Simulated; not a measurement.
# Calculations on Co

## 1. Relaxation

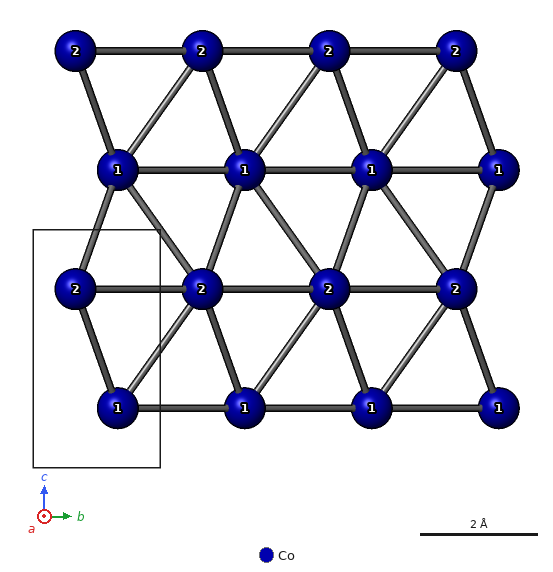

This is the input geometry for a relaxation of solid Co (set up in P6_3/mmc). Style: ball-and-stick. Shown: the cell of the calculation, repeated 1 × 4 × 2 with one cell outlined, along the a axis.

These are results of an electronic-structure code, DFT PBE, scalar-relativistic, plane waves, PAW, not measurements.

Input file:
```yaml
crystal:
  lattice:
    - [2.5190008694, 0.0, 0.0]
    - [-1.2595004347, 2.1815187451, 0.0]
    - [0.0, 0.0, 4.091]
  atoms:
    - { symbol: Co, position: [0.3333333333, 0.6666666667, 0.25], spin: 1.95 }
    - { symbol: Co, position: [0.6666666667, 0.3333333333, 0.75], spin: 1.95 }
basis:
  ecutwfc: 420
kpoints:
  mp_grid: { grid: [18, 18, 10] }
hamiltonian:
  xc: pbe
scf:
  occupations: { method: gaussian, width: 0.1 }
output:
  forces: true
  stress: true
  eigenvalues: true
  populations: true
magnetization:
  spin_polarized: true
relax:
  adjacent_minimum: "off"
  f_tol: 0.005
  max_steps: 80
  cell: { stress_tol: 0.05 }
```

Run as
```bash
dft run input.yaml --threads 2 --pin off --max-ram 5120MiB --backend cpu --events-out ev --progress --plain --runs-dir out
```

> What does the optimiser find from here?

The energy falls by 9.1 meV per atom in 4 accepted moves (6 points after the start). All forces vanish by symmetry, so only the cell relaxes. The pressure goes from −7.13 to 0.00 GPa. At 2 points the geometry stayed and the basis and grid were re-selected for the new cell (energy shift of 0.4 meV per atom at most each time). No atom moves by more than 0.005 Å relative to the cell. The drawn cell changes as follows: a = b 2.519 → 2.492 Å (−1.1 %), c 4.091 → 4.033 Å (−1.4 %); the volume changes by −3.5 %. Near-neighbour distances that change, for instance: Co1–Co2 2.510 → 2.477 Å, Co1–Co1 2.519 → 2.492 Å. The space group stays P6_3/mmc (No. 194).

History of the run:

```tsv
step	E − E(0), meV/atom	pressure, GPa	volume, Å³/atom	note
0	0.00	-7.13	11.241	
1	-7.64	-3.18	11.014	
2	-9.52	0.25	10.837	
3	-9.51	0.00	10.850	
4	-9.13	-0.03	10.850	same geometry, new basis
5	-9.14	0.00	10.848	
6	-9.13	0.00	10.848	same geometry, new basis
```

After the run, drawn alike:

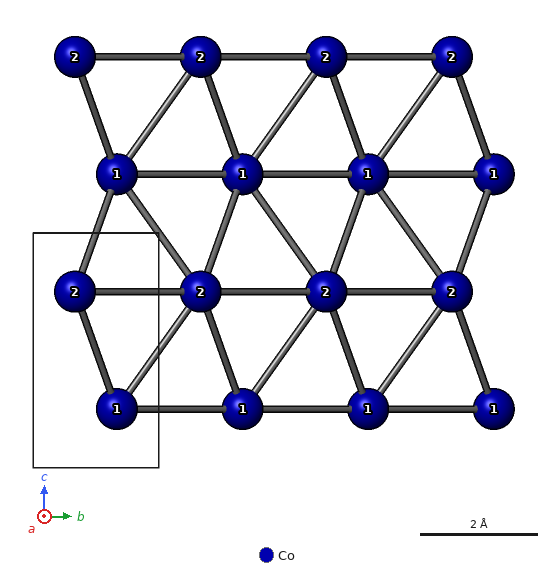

## 2. Scan

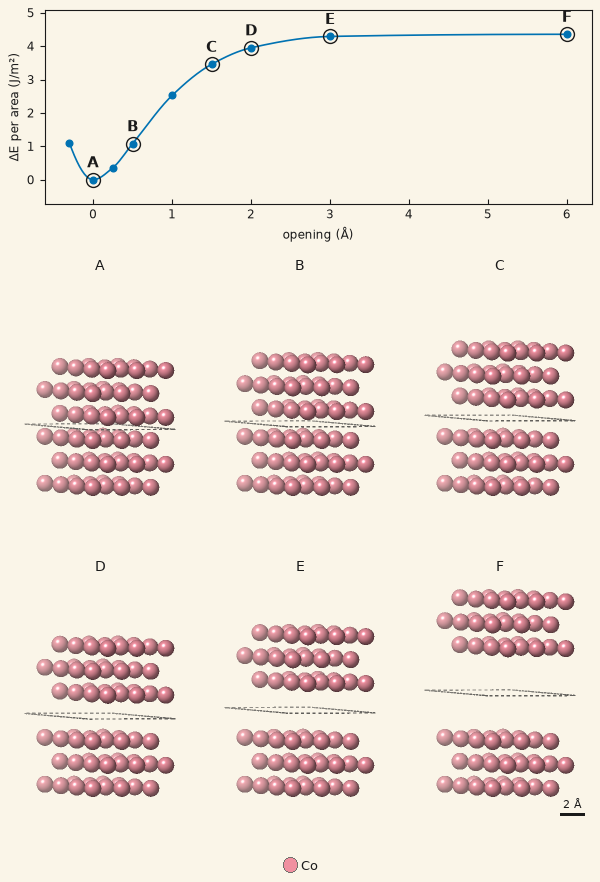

Solid Co (P6_3/mmc): the crystal is pulled apart rigidly along the normal of the (0 0 1) plane of the conventional cell, at a cut between a plane of Co below and one of Co above, 2.02 Å apart. One cut stands in each cell, which starts 12.1 Å high; nothing is relaxed, and the dashed outline marks the cut. The lettered frames are marked on the plot. A spheres-only model of the layers on both sides of the cut, seen from the side, nearly along the cut plane.

All numbers below come from an electronic-structure code, DFT PBE, scalar-relativistic, plane waves, PAW. Set-up: plane-wave cutoff 420 eV; k-point mesh 27 × 27 × 5; occupations gaussian; smearing width 0.15 eV; collinear spin. Energies (free energies at the smearing named) are counted from the relaxed crystal.

### Describe the profile.

At the widest opening, 6.00 Å, the energy has risen by 4.354 J/m², where the curve has levelled off: this is the ideal work of separation, the sum of the two unrelaxed surface energies of a slab 12.1 Å thick. The steepest rise lies between 0.50 Å and 1.00 Å, with a mean traction of about 29 GPa. Pressing the cut together by 0.30 Å costs 1.100 J/m².

The computed points:

| opening (Å) | ΔE per area (J/m²) |
| --- | --- |
| −0.30 | 1.100 |
| 0.00 | 0.000 |
| 0.25 | 0.360 |
| 0.50 | 1.080 |
| 1.00 | 2.523 |
| 1.50 | 3.456 |
| 2.00 | 3.950 |
| 3.00 | 4.290 |
| 6.00 | 4.354 |

## 3. Scan

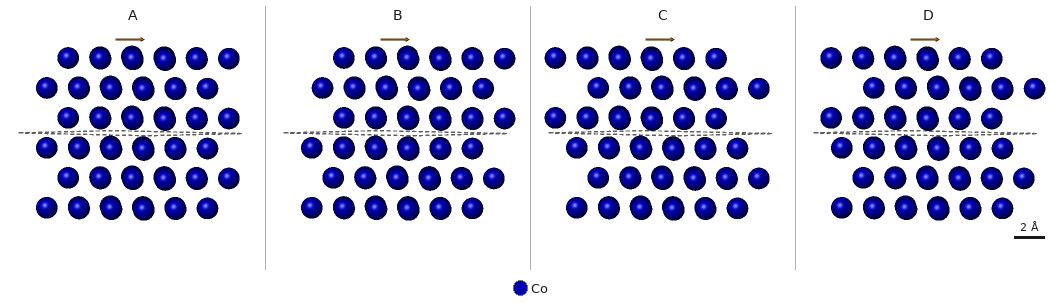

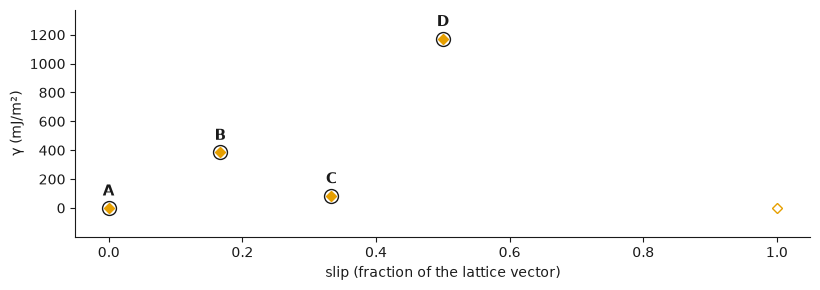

Energy scan for solid Co (P6_3/mmc), in which the crystal above a cut along the (0 0 1) plane of the conventional cell (between a plane of Co below and one of Co above, 2.02 Å apart) is slid rigidly by fractions of an in-plane lattice vector 4.32 Å long (a generalised stacking fault). One cut stands in each cell, which starts 12.1 Å high; nothing is relaxed, and the dashed outline marks the cut, the arrow on top the direction of slip. The lettered frames are marked on the plot. Hollow markers are points alike by symmetry, not computed again. The picture is a spheres-only view of the layers on both sides of the cut, seen from the side, nearly along the cut plane.

These are results of an electronic-structure code, DFT PBE, scalar-relativistic, plane waves, PAW, not measurements. Set-up: plane-wave cutoff 420 eV; k-point mesh 27 × 27 × 5; occupations gaussian; smearing width 0.15 eV; collinear spin. Energies (free energies at the smearing named) are counted from the relaxed crystal.

Question: What does the scan show?

Answer: The curve starts and ends at zero, since a full lattice vector restores the crystal. Its highest computed point is 1174 mJ/m² at slip 0.50. The points are too sparse to place its extrema closely. Relaxation across the fault would lower the values.

The computed points:

| slip (fraction of the lattice vector) | γ (mJ/m²) |
| --- | --- |
| 0.000 | 0 |
| 0.167 | 386 |
| 0.333 | 85 |
| 0.500 | 1174 |
| 1.000 | 0 |

Points that are alike by symmetry were computed once.

Time and hardware: 12 of the runs behind this (PBE single point; inputs of 6 atoms) took 23 s to 2.3 min of wall time each (median 64 s), on 2 threads of AMD EPYC 9R45 (Zen 5). The hosts were shared, so the times are rough. The program was a development build.
